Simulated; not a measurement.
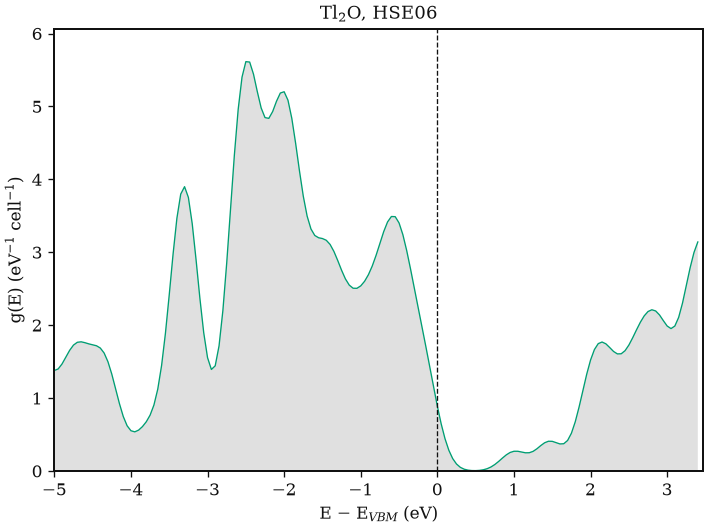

Density of states. Energies are counted from the top of the valence band. The curve is built from the levels of the k mesh with Gaussians 0.4 eV wide, which also blur the band edges.

System: Tl2O, space group C2/m, 6 atoms in the cell, epitaxial (xy) strain +2.7%.

Computed with an electronic-structure code: DFT, HSE06, plane waves, PAW, no spin polarisation, 6×6×2 k mesh, 420 eV cutoff.

Q: Metal or insulator, going by the density of states?

A: There is a gap; over the k points computed it is 0.99 eV (direct among those points).

Spin-orbit coupling is left out, which matters for Tl.

The HSE06 single point behind this (6 atoms in its input) took 2.3 min (wall time) on 4 threads of Arm Neoverse V1, with a peak memory of 3.2 GiB. The host was shared, so the time is rough. The program was a development build.
